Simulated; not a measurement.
LaAs

Input file:

```
crystal:
  lattice:
    - [3.901181, 0.0, 0.0]
    - [0.0, 3.901181, 0.0]
    - [0.0, 0.0, 3.388717]
  atoms:
    - { symbol: La, position: [0.0, 0.0, 0.0] }
    - { symbol: As, position: [0.5, 0.5, 0.5] }
hamiltonian:
  xc: pbe
  pseudopotentials: { kind: paw }
kpoints:
  mp_grid: { grid: [7, 7, 8] }
scf:
  occupations: { method: fermi_dirac, width: 0.05 }
output:
  forces: true
  stress: true
  eigenvalues: true
  write_density: true
  write_potential: true
  elf: true
  volumetric_format: npy
```

Run with:

```sh
dft run input.yaml --threads 2 --pin off --max-ram 5120MiB --backend cpu --events-out ev --progress --plain --runs-dir out
```

Below, planes, directions and counts refer to the conventional cell (a = 3.90 Å, b = 3.90 Å, c = 3.39 Å, α = 90.00°, β = 90.00°, γ = 90.00°).

Space group P4/mmm; a cell that goes back to a database of computed crystals (as listed there, or changed since), not necessarily the ambient phase.

All numbers below come from an electronic-structure code, Kohn-Sham DFT of a periodic cell, PBE, built-in PAW.

In a PAW calculation such maps are meaningful between the atoms, not at the nuclei.

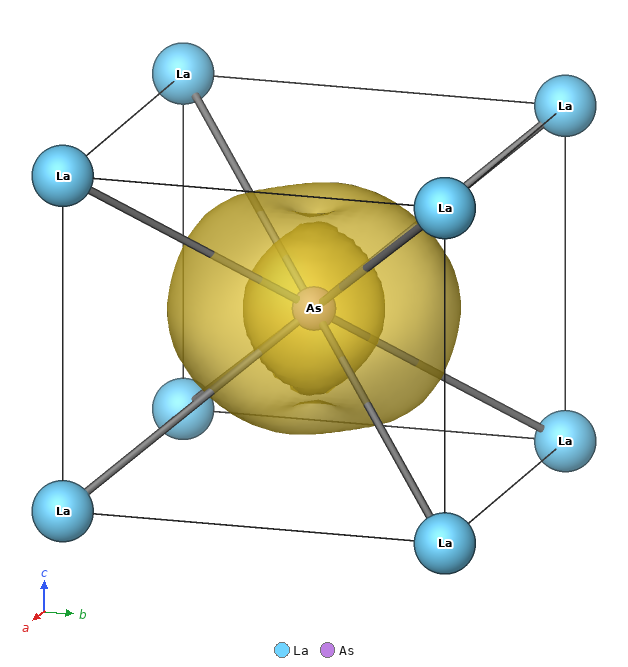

Figure 1. Isosurface of the ELF at 0.6 (yellow), seen slightly off an axis. Only the valence region is drawn (cores and ρ < 0.01 e/Å³ removed). Sticks mark near contacts.

Question: Identify the bonds, lone pairs and shells in this picture.

Answer: The ELF exceeds this value in one region wrapped around As (its valence shell), counted in one cell of 2 atoms. Any copies at cell faces, edges or corners count once. Profiles from the grid: La–As (3.24 Å): the ELF is about 0.20 at the midpoint.

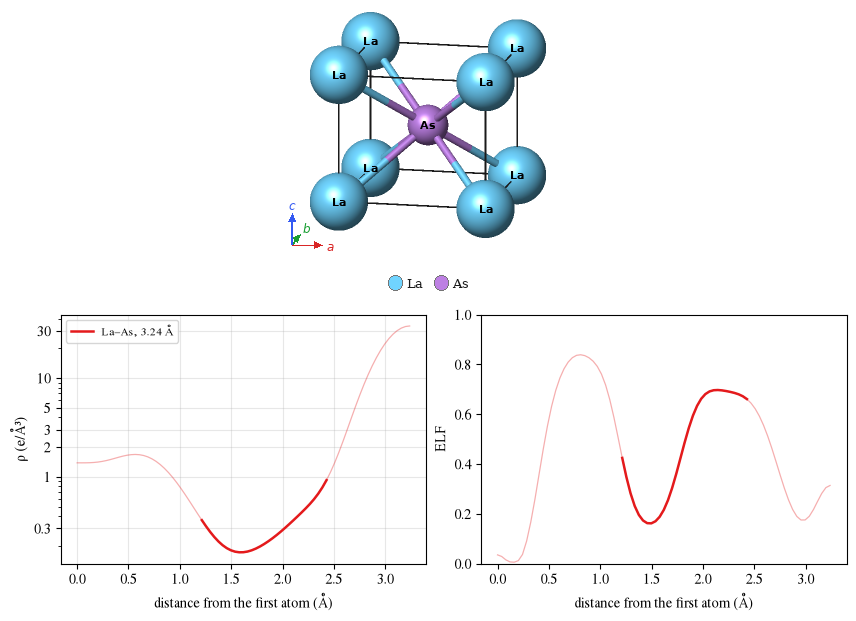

Figure 2. Valence charge density (pseudo) and electron localisation function along straight lines between neighbouring atoms. Thin, pale parts lie inside the atomic spheres. The structure is drawn too.

Question: What can be read from the curves?

Answer: La–As (3.24 Å): ρ at the midpoint is about 0.17 e/Å³; the ELF is about 0.20 at the midpoint.

Question: Metal or insulator at this level of theory?

Answer: It is metallic or semimetallic at this level of theory: no gap opens.

Timing: the PBE single point behind this (2 atoms in its input) took 1.8 s of wall time on 2 threads of Arm Neoverse V2, with a peak memory of 0.36 GiB. The host was shared, and the program was a development build.
